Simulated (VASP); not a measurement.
System: zincblende GaAs, space group F-43m (No. 216), 2 atoms in the primitive cell; cubic a = 5.654 Å. The share of exact exchange is varied in an unscreened hybrid of PBE base. Level of theory: VASP PAW PBE potentials, release 64 (As, Ga_d), no spin polarisation, no spin-orbit coupling, 4×4×4 k mesh, 520 eV cutoff, Fermi-Dirac smearing of 0.05 eV; code VASP 6.6.1.

At 25 % the lowest conduction levels at the points plotted lie 2.15 eV (Γ), 2.48 eV (L), 2.77 eV (X) and 6.17 eV (W) above the valence top at Γ.

How does each level move from 5 % to 50 %?

Γ rises by 3.11 eV, L rises by 2.82 eV, X rises by 2.48 eV and W rises by 2.73 eV. Straight lines have slopes of +0.69 at Γ, +0.63 at L, +0.55 at X and +0.60 at W (eV for each 10 % of exact exchange). The points bend away from straight lines by up to 0.03 eV, so these are means over the range. The lowest is the one at Γ, over the whole range, so among these points the gap stays direct.

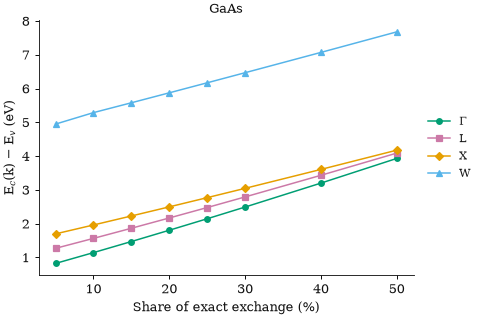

Lowest conduction level at each named k point, counted from the valence-band top at Γ.

| exact exchange | Γ (eV) | L (eV) | X (eV) | W (eV) |
| --- | --- | --- | --- | --- |
| 5 % | 0.82 | 1.27 | 1.70 | 4.95 |
| 10 % | 1.14 | 1.56 | 1.96 | 5.29 |
| 15 % | 1.47 | 1.86 | 2.23 | 5.58 |
| 20 % | 1.81 | 2.17 | 2.50 | 5.87 |
| 25 % | 2.15 | 2.48 | 2.77 | 6.17 |
| 30 % | 2.49 | 2.79 | 3.05 | 6.47 |
| 40 % | 3.20 | 3.43 | 3.61 | 7.07 |
| 50 % | 3.93 | 4.09 | 4.18 | 7.68 |

The k mesh is coarse, so the values aren't converged, least of all with exact exchange. The PAW data sets were made with another functional. Spin-orbit coupling is left out, which matters for As. So large a share of exact exchange usually overstates gaps.

Timing: 8 timed runs behind this (inputs of 2 atoms) took 3.3 to 5.1 min of wall time each (median 4.5 min), on one MPI rank of Intel Xeon Platinum 8259CL (Skylake/Cascade Lake). Launch command: `mpirun -np 1 vasp_std > vasp.out`. The hosts were shared with other jobs, which can slow a run.
